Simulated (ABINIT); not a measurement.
# Geometry relaxation, with input and output: SnSeS (part 3 of 3)

SnSeS (P3m1, 3 atoms in the cell); Kohn-Sham DFT of a periodic cell, r2SCAN, JTH PAW PBE v2.0, no spin polarisation (ABINIT 10.8.3); cutoff 707.5 eV, 7×7×3 k-mesh, fermi-dirac of 0.05 eV. The structure derives from a Materials Project entry.

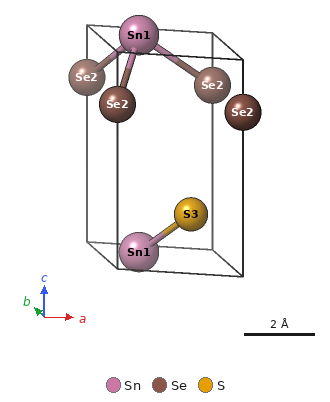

Fig. 1: The geometry at step 2 of the log (ball-and-stick view of the cell of the calculation, seen slightly off an axis; atoms are numbered from 1 in the order of the input).

### What the program printed, continued
```
 Cartesian coordinates (xcart) [bohr]
 -3.55369180374936E-10  4.10344787342105E+00  8.77319789610796E-02
 -3.55369039539866E-10  2.05172410636834E-10  9.13297574197609E+00
  3.55369010100965E+00  2.05172393681311E+00  2.82331014562826E+00
 Reduced coordinates (xred)
  3.33333333300000E-01  6.66666666700000E-01  7.28428566488643E-03
 -3.33333360913457E-11  3.33333360913457E-11  7.58300508695300E-01
  6.66666666633333E-01  3.33333333366667E-01  2.34416205639815E-01
 Cartesian forces (fcart) [Ha/bohr]; max,rms= 6.75523E-04 3.04577E-04 (free atoms)
  1.01027200697480E-28 -1.74984244557194E-28  6.75523332928406E-04
  1.01027200697480E-28 -1.74984244557194E-28 -6.35300136194118E-05
 -2.02054401394960E-28  3.49968489114387E-28 -6.11993319308994E-04
 Gradient of E wrt nuclear positions in reduced coordinates (gred)
 -7.18038726174503E-28  1.43607745234901E-27 -8.13600695506458E-03
 -7.18038726174503E-28  1.43607745234901E-27  7.65155853939486E-04
  1.43607745234901E-27 -2.87215490469801E-27  7.37085110112510E-03
 Scale of Primitive Cell (acell) [bohr]
  7.10738020273005E+00  7.10738020264778E+00  1.20440058225596E+01
 Real space primitive translations (rprimd) [bohr]
  7.10738020273005E+00  0.00000000000000E+00  0.00000000000000E+00
 -3.55369010136502E+00  6.15517180982381E+00  0.00000000000000E+00
  0.00000000000000E+00  0.00000000000000E+00  1.20440058225596E+01
 Unitary Cell Volume (ucvol) [Bohr^3]=  5.26890884342577E+02
 Angles (23,13,12)= [degrees]
  9.00000000000000E+01  9.00000000000000E+01  1.20000000000383E+02
 Lengths [Bohr]
  7.10738020273005E+00  7.10738020264778E+00  1.20440058225596E+01
 Stress tensor in cartesian coordinates (strten) [Ha/bohr^3]
  1.17740058309425E-06  0.00000000000000E+00  0.00000000000000E+00
  0.00000000000000E+00  1.17740075702717E-06  0.00000000000000E+00
  0.00000000000000E+00  0.00000000000000E+00 -2.69596554324045E-06
 Total energy (etotal) [Ha]= -5.75563057911591E+01

 Difference of energy with previous step (new-old):
           Absolute (Ha)=-1.25232E-06
           Relative     =-2.17582E-08

--- Iteration: ( 5/60) Internal Cycle: (1/1)
--------------------------------------------------------------------------------

---SELF-CONSISTENT-FIELD CONVERGENCE--------------------------------------------

--- !BeginCycle
iteration_state: {dtset: 1, itime: 5, icycle: 1, }
solver: {iscf: 17, nstep: 100, nline: 4, wfoptalg: 10, }
tolerances: {tolvrs: 1.00E-07, }
...

     iter   Etot(hartree)      deltaE(h)  residm     nres2
 ETOT  1  -57.556312736384    -5.756E+01 2.886E-05 2.720E-03
 ETOT  2  -57.556307050670     5.686E-06 3.429E-06 1.100E-04
 ETOT  3  -57.556306963459     8.721E-08 1.706E-05 2.481E-05
 ETOT  4  -57.556306945632     1.783E-08 2.909E-06 4.221E-06
 ETOT  5  -57.556306940723     4.909E-09 1.468E-05 8.887E-07
 ETOT  6  -57.556306941156    -4.331E-10 2.561E-06 2.549E-07
 ETOT  7  -57.556306941285    -1.290E-10 1.283E-05 2.714E-08

 At SCF step    7       nres2   =  2.71E-08 < tolvrs=  1.00E-07 =>converged.

Result for kinetic energy density :

--------------------------------------------------------------------------------
 Total kinetic energy density [Ha/Bohr^3]
)     Maximum=    8.6252E-01  at reduced coord.    0.4167    0.7083    0.0444
)     Minimum=    4.6749E-04  at reduced coord.    0.3333    0.6667    0.4889
   Integrated=    1.9597E+01
--------------------------------------------------------------------------------

 Cartesian components of stress tensor (hartree/bohr^3)
  sigma(1 1)=  3.34799403E-07  sigma(3 2)=  0.00000000E+00
  sigma(2 2)=  3.34799577E-07  sigma(3 1)=  0.00000000E+00
  sigma(3 3)= -3.19287722E-06  sigma(2 1)=  0.00000000E+00

--- !ResultsGS
iteration_state: {dtset: 1, itime: 5, icycle: 1, }
comment   : Summary of ground state results
lattice_vectors:
- [  7.1066697,   0.0000000,   0.0000000, ]
- [ -3.5533349,   6.1545565,   0.0000000, ]
- [  0.0000000,   0.0000000,  12.0442634, ]
lattice_lengths: [   7.10667,    7.10667,   12.04426, ]
lattice_angles: [ 90.000,  90.000, 120.000, ] # degrees, (23, 13, 12)
lattice_volume:   5.2679681E+02
convergence: {deltae: -1.290E-10, res2:  2.714E-08, residm:  1.283E-05, diffor: null, }
etotal    :  -5.75563069E+01
entropy   :   0.00000000E+00
fermie    :   1.03149146E-01
cartesian_stress_tensor: # hartree/bohr^3
- [  3.34799403E-07,   0.00000000E+00,   0.00000000E+00, ]
- [  0.00000000E+00,   3.34799577E-07,   0.00000000E+00, ]
- [  0.00000000E+00,   0.00000000E+00,  -3.19287722E-06, ]
pressure_GPa:   2.4746E-02
xred      :
- [  3.3333E-01,   6.6667E-01,   7.3918E-03, Sn]
- [ -3.3333E-11,   3.3333E-11,   7.5826E-01, Se]
- [  6.6667E-01,   3.3333E-01,   2.3435E-01,  S]
cartesian_forces: # hartree/bohr
- [ -0.00000000E+00,  -0.00000000E+00,   3.41793036E-04, ]
- [ -0.00000000E+00,  -0.00000000E+00,   6.20599641E-05, ]
- [ -0.00000000E+00,  -0.00000000E+00,  -4.03853000E-04, ]
force_length_stats: {min:   6.20599641E-05, max:   4.03853000E-04, mean:   2.69235333E-04, }
...

 Integrated electronic density in atomic spheres:
 ------------------------------------------------
 Atom  Sphere_radius  Integrated_density
    1        2.51086         11.82639005
    2        2.21132          3.96200800
    3        1.90380          3.54774610

---OUTPUT-----------------------------------------------------------------------

 Cartesian coordinates (xcart) [bohr]
 -3.55334395021748E-10  4.10303766996052E+00  8.90290142268748E-02
 -3.55333514875174E-10  2.05151900462111E-10  9.13272011375194E+00
  3.55333485439216E+00  2.05151883508283E+00  2.82252630572715E+00
 Reduced coordinates (xred)
  3.33333333300000E-01  6.66666666700000E-01  7.39181893887454E-03
 -3.33333360913457E-11  3.33333360913457E-11  7.58263068354786E-01
  6.66666666633333E-01  3.33333333366667E-01  2.34346112706340E-01
 Cartesian forces (fcart) [Ha/bohr]; max,rms= 4.03853E-04 1.77567E-04 (free atoms)
 -0.00000000000000E+00 -0.00000000000000E+00  3.41793035507174E-04
 -0.00000000000000E+00 -0.00000000000000E+00  6.20599640820427E-05
 -0.00000000000000E+00 -0.00000000000000E+00 -4.03852999589217E-04
 Gradient of E wrt nuclear positions in reduced coordinates (gred)
 -0.00000000000000E+00 -0.00000000000000E+00 -4.11664534432550E-03
 -0.00000000000000E+00 -0.00000000000000E+00 -7.47466553343468E-04
  0.00000000000000E+00 -0.00000000000000E+00  4.86411189766897E-03
 Scale of Primitive Cell (acell) [bohr]
  7.10666970949499E+00  7.10666970941272E+00  1.20442633894426E+01
 Real space primitive translations (rprimd) [bohr]
  7.10666970949499E+00  0.00000000000000E+00  0.00000000000000E+00
 -3.55333485474750E+00  6.15455650463305E+00  0.00000000000000E+00
  0.00000000000000E+00  0.00000000000000E+00  1.20442633894426E+01
 Unitary Cell Volume (ucvol) [Bohr^3]=  5.26796813287704E+02
 Angles (23,13,12)= [degrees]
  9.00000000000000E+01  9.00000000000000E+01  1.20000000000383E+02
 Lengths [Bohr]
  7.10666970949499E+00  7.10666970941273E+00  1.20442633894426E+01
 Stress tensor in cartesian coordinates (strten) [Ha/bohr^3]
  3.34799402881836E-07  0.00000000000000E+00  0.00000000000000E+00
  0.00000000000000E+00  3.34799576851182E-07  0.00000000000000E+00
  0.00000000000000E+00  0.00000000000000E+00 -3.19287722453515E-06
 Total energy (etotal) [Ha]= -5.75563069412847E+01

 Difference of energy with previous step (new-old):
           Absolute (Ha)=-1.15013E-06
           Relative     =-1.99826E-08

 At Broyd/MD step   5, gradients are converged :
  max grad (force/stress) = 4.0385E-04 < tolmxf= 5.0000E-04 ha/bohr (free atoms)

================================================================================

 ----iterations are completed or convergence reached----

 Mean square residual over all n,k,spin=   50.354E-09; max=  12.829E-06
 reduced coordinates (array xred) for    3 atoms
       0.333333333300      0.666666666700      0.007391818939
      -0.000000000033      0.000000000033      0.758263068355
       0.666666666633      0.333333333367      0.234346112706
 rms dE/dt=  2.1541E-03; max dE/dt=  4.4189E-03; dE/dt below (all hartree)
    1       0.000000000000      0.000000000000     -0.004561867884
    2       0.000000000000      0.000000000000     -0.001192689093
    3       0.000000000000      0.000000000000      0.004418889358

 cartesian coordinates (angstrom) at end:
    1     -0.00000000018803     2.17123402894666     0.04711212540606
    2     -0.00000000018803     0.00000000010856     4.83282735447434
    3      1.88034382637601     1.08561701452761     1.49361659715176

 cartesian forces (hartree/bohr) at end:
    1     -0.00000000000000    -0.00000000000000     0.00034179303551
    2     -0.00000000000000    -0.00000000000000     0.00006205996408
    3     -0.00000000000000    -0.00000000000000    -0.00040385299959
 frms,max,avg= 1.7756725E-04 4.0385300E-04   0.000E+00  0.000E+00  3.697E-05 h/b

 cartesian forces (eV/Angstrom) at end:
    1     -0.00000000000000    -0.00000000000000     0.01757570454671
    2     -0.00000000000000    -0.00000000000000     0.00319125166277
    3     -0.00000000000000    -0.00000000000000    -0.02076695620948
 frms,max,avg= 9.1308753E-03 2.0766956E-02   0.000E+00  0.000E+00  1.901E-03 e/A
 length scales=  7.106669709495  7.106669709413 12.044263389443 bohr
              =  3.760687653128  3.760687653085  6.373549703482 angstroms
 Fermi (or HOMO) energy (hartree) =   0.10315   Average Vxc (hartree)=  -0.36119
 Eigenvalues (hartree) for nkpt=  20  k points:
 kpt#   1, nband= 17, wtk=  0.00680, kpt=  0.0000  0.0000  0.0000 (reduced coord)
  -0.72196   -0.72196   -0.72045   -0.71980   -0.71980   -0.44321   -0.37901   -0.13093
   0.04347    0.04347    0.06662    0.07677    0.07677    0.14388    0.21924    0.27471
   0.27471
      occupation numbers for kpt#   1
   2.00000    2.00000    2.00000    2.00000    2.00000    2.00000    2.00000    2.00000
   2.00000    2.00000    2.00000    2.00000    2.00000    0.00000    0.00000    0.00000
   0.00000
 prteigrs : prtvol=0 or 1, do not print more k-points.

--- !EnergyTerms
iteration_state     : {dtset: 1, itime: 5, icycle: 1, }
comment             : Components of total free energy in Hartree
kinetic             :  1.95971628689982E+01
hartree             :  3.90292486533340E+01
xc                  : -1.61723238692121E+01
Ewald energy        : -5.36991425787836E+01
psp_core            :  2.96873512120773E+00
local_psp           : -1.01851382942502E+02
PAW spherical_terms :  5.25714317243656E+01
internal            : -5.75562710225923E+01
'-kT*entropy'       : -1.24605139243894E-08
total_energy        : -5.75562710350528E+01
total_energy_eV     : -1.56618592201319E+03
...

--- !EnergyTermsDC
iteration_state     : {dtset: 1, itime: 5, icycle: 1, }
comment             : '"Double-counting" decomposition of free energy'
band_energy         : -8.98406714772836E+00
Ewald energy        : -5.36991425787836E+01
psp_core            :  2.96873512120773E+00
xc_dc               : -4.29676496341065E+01
PAW spherical_terms :  4.51258173105865E+01
internal            : -5.75563069288242E+01
'-kT*entropy'       : -1.24605139243894E-08
total_energy_dc     : -5.75563069412847E+01
total_energy_dc_eV  : -1.56618689907153E+03
...

--- !EnergyTermsWithPAWCore
iteration_state     : {dtset: 1, itime: 5, icycle: 1, }
comment             : 'Components of total free energy, including PAW core contributions'
Total energy        : -9.00768013407038E+03
Total energy DC     : -9.00768016997661E+03
Total energy (eV)   : -2.45111463308439E+05
Total energy DC (eV): -2.45111464285497E+05
...

 rms coord change=  2.2587E-04   atom, delta coord (reduced):
     1        0.000000000000      0.000000000000     -0.000254241061
     2        0.000000000000      0.000000000000      0.000552668355
     3        0.000000000000      0.000000000000     -0.000298427294

 Cartesian components of stress tensor (hartree/bohr^3)
  sigma(1 1)=  3.34799403E-07  sigma(3 2)=  0.00000000E+00
  sigma(2 2)=  3.34799577E-07  sigma(3 1)=  0.00000000E+00
  sigma(3 3)= -3.19287722E-06  sigma(2 1)=  0.00000000E+00

-Cartesian components of stress tensor (GPa)         [Pressure=  2.4746E-02 GPa]
- sigma(1 1)=  9.85013851E-03  sigma(3 2)=  0.00000000E+00
- sigma(2 2)=  9.85014363E-03  sigma(3 1)=  0.00000000E+00
- sigma(3 3)= -9.39376911E-02  sigma(2 1)=  0.00000000E+00

== END DATASET(S) ==============================================================
================================================================================

 -outvars: echo values of variables after computation  --------
            acell      7.1066697095E+00  7.1066697094E+00  1.2044263389E+01 Bohr
           etotal     -5.7556306941E+01
            fcart     -0.0000000000E+00 -0.0000000000E+00  3.4179303551E-04
                      -0.0000000000E+00 -0.0000000000E+00  6.2059964082E-05
                      -0.0000000000E+00 -0.0000000000E+00 -4.0385299959E-04
            rprim      1.0000000000E+00  0.0000000000E+00  0.0000000000E+00
                      -5.0000000001E-01  8.6602540378E-01  0.0000000000E+00
                       0.0000000000E+00  0.0000000000E+00  1.0000000000E+00
           strten      3.3479940288E-07  3.3479957685E-07 -3.1928772245E-06
                       0.0000000000E+00  0.0000000000E+00  0.0000000000E+00
           xangst     -1.8803486397E-10  2.1712340289E+00  4.7112125406E-02
                      -1.8803439821E-10  1.0856171042E-10  4.8328273545E+00
                       1.8803438264E+00  1.0856170145E+00  1.4936165972E+00
             xred      3.3333333330E-01  6.6666666670E-01  7.3918189389E-03
                      -3.3333336091E-11  3.3333336091E-11  7.5826306835E-01
                       6.6666666663E-01  3.3333333337E-01  2.3434611271E-01
 Calculation completed.
```

### Trajectory as extended XYZ (Å, eV, eV/Å), 5 frames, from step=0 to step=4
```
3
Lattice="3.7602 0.0000 0.0000 -1.8801 3.2564 0.0000 0.0000 0.0000 6.3640" Properties=species:S:1:pos:R:3:forces:R:3 step=0 energy=-1566.18685
Sn    0.0000    2.1710    0.0487    0.0000   0.0000  -0.0222
Se    0.0000    0.0000    4.8221    0.0000   0.0000   0.0293
S     1.8801    1.0855    1.4933    0.0000   0.0000  -0.0071
3
Lattice="3.7602 0.0000 0.0000 -1.8801 3.2565 0.0000 0.0000 0.0000 6.3646" Properties=species:S:1:pos:R:3:forces:R:3 step=1 energy=-1566.18687
Sn    0.0000    2.1710    0.0484    0.0000   0.0000  -0.0171
Se    0.0000    0.0000    4.8229    0.0000   0.0000   0.0258
S     1.8801    1.0855    1.4934    0.0000   0.0000  -0.0087
3
Lattice="3.7616 0.0000 0.0000 -1.8808 3.2576 0.0000 0.0000 0.0000 6.3763" Properties=species:S:1:pos:R:3:forces:R:3 step=2 energy=-1566.18683
Sn    0.0000    2.1717    0.0452    0.0000   0.0000   0.0650
Se    0.0000    0.0000    4.8365    0.0000   0.0000  -0.0184
S     1.8808    1.0859    1.4946    0.0000   0.0000  -0.0466
3
Lattice="3.7611 0.0000 0.0000 -1.8805 3.2572 0.0000 0.0000 0.0000 6.3734" Properties=species:S:1:pos:R:3:forces:R:3 step=3 energy=-1566.18687
Sn    0.0000    2.1715    0.0464    0.0000   0.0000   0.0347
Se    0.0000    0.0000    4.8330    0.0000   0.0000  -0.0033
S     1.8805    1.0857    1.4940    0.0000   0.0000  -0.0315
3
Lattice="3.7607 0.0000 0.0000 -1.8803 3.2569 0.0000 0.0000 0.0000 6.3735" Properties=species:S:1:pos:R:3:forces:R:3 step=4 energy=-1566.18690
Sn    0.0000    2.1712    0.0471    0.0000   0.0000   0.0176
Se    0.0000    0.0000    4.8328    0.0000   0.0000   0.0032
S     1.8803    1.0856    1.4936    0.0000   0.0000  -0.0208
```

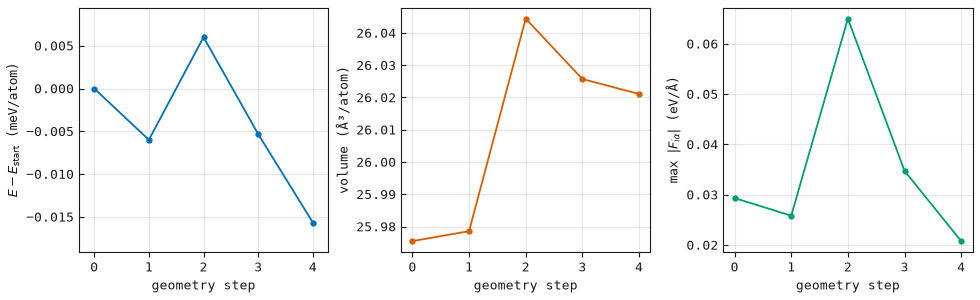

Fig. 2: Progress of the relaxation, step by step (steps are counted from 0). After 4 geometry steps the energy has fallen by next to nothing (0.0 meV per atom). The largest force component goes from 0.029 to 0.021 eV/Å. The atoms keep their places relative to the cell (all moves are under 0.005 Å). 

The run was set up as follows.

### Input
```
pp_dirpath "./"
pseudos "Sn.GGA_PBE-JTH.xml, Se.GGA_PBE-JTH.xml, S.GGA_PBE-JTH.xml"

acell 3*1.0
rprim
     7.1057532950     0.0000000000     0.0000000000
    -3.5528766475     6.1537628664     0.0000000000
     0.0000000000     0.0000000000    12.0262643192
ntypat 3
znucl 50 34 16
natom 3
typat 1 2 3
xred
     0.3333333333     0.6666666667     0.0076460600
     0.0000000000     0.0000000000     0.7577104000
     0.6666666667     0.3333333333     0.2346445400
chkprim 0
chksymtnons 0
tolsym 1.0e-6

ecut 26.0
pawecutdg 48.0
pawovlp -1

kptopt 1
ngkpt 7 7 3
nshiftk 1
shiftk 0.0 0.0 0.0

ixc -497498
usekden 1
pawxcdev 0

nband 17
occopt 3
tsmear 0.05 eV

nstep 100
tolvrs 1.0e-7

iomode 3
prtwf 0
prtden 0
prteig 0
prtebands 0

ionmov 2
ntime 60
tolmxf 0.0005
optcell 2
dilatmx 1.08
ecutsm 0.5
```

Launched with:
```bash
mpirun --bind-to none -np 4 abinit run.abi > log 2>&1
```

### Key numbers

```json
{"quantity": "outcome", "value": "converged"}
{"quantity": "space group (tolerance 0.01 Å)", "value": "P3m1 (156)"}
{"quantity": "electrons treated", "value": "26"}
{"quantity": "free energy", "value": "−1566.1869 eV"}
{"quantity": "Fermi energy", "value": "2.807 eV"}
{"quantity": "gap on the k-point mesh", "value": "1.33 eV"}
{"quantity": "pressure", "value": "0.02 GPa"}
{"quantity": "final volume", "value": "78.06 Å³"}
{"quantity": "largest force (length of the vector) at the end", "value": "0.021 eV/Å"}
{"quantity": "final cell", "value": "a = 3.761 Å, b = 3.761 Å, c = 6.374 Å, α = 90.00°, β = 90.00°, γ = 120.00°"}
{"quantity": "hardware", "value": "4 threads of Arm Neoverse V2, 24 GiB of memory available, shared host"}
{"quantity": "wall time", "value": "2.5 min (CPU time 10 min)"}
{"quantity": "peak memory", "value": "0.76 GiB"}
```
